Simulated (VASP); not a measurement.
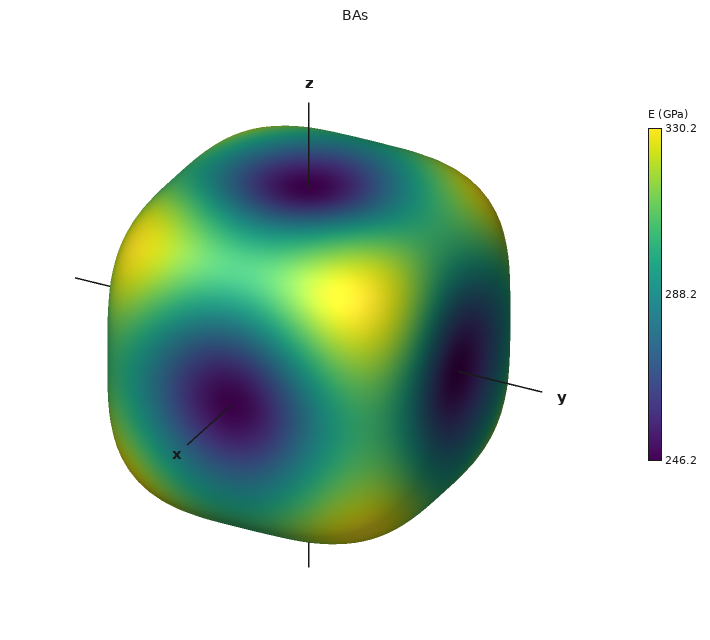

The plot gives the computed Young's modulus as a surface whose radius and colour give its value in each direction for BAs, space group F-43m (No. 216).

Structure:
```
CELL_PARAMETERS angstrom
0.00000 2.38876 2.38876
2.38876 0.00000 2.38876
2.38876 2.38876 0.00000
ATOMIC_POSITIONS crystal
B 0.00000 0.00000 0.00000
As 0.25000 0.25000 0.25000
```

Calculation (VASP 6.6.1): plane-wave DFT, no spin polarisation; elastic constants in Voigt order on the axes of the given cell. Level: PBEsol.

```tsv
setting	value
k mesh	10×10×10
occupations	Gaussian
smearing width	0.03 eV
potentials	VASP PAW PBE potentials, recommended
wave cutoff	600 eV
read at	relaxed cell
```

The cell shown is the relaxed one, at which the result was read.

Between which limits does E lie over all directions?

Over all directions E runs from 246 to 330 GPa, a ratio of 1.34.

What is E along the Cartesian axes and along their diagonal?

E is 246 GPa along x, y and z alike, and 330 GPa along the body diagonal x + y + z.

Cost: the PBEsol elastic-constant run behind this (2 atoms in its input) needed 5.9 min (wall time) on one MPI rank of Intel Xeon Platinum 8375C (Ice Lake). The command was `mpirun -np 1 vasp_std > vasp.out`. The host was shared with other jobs, which can slow a run.
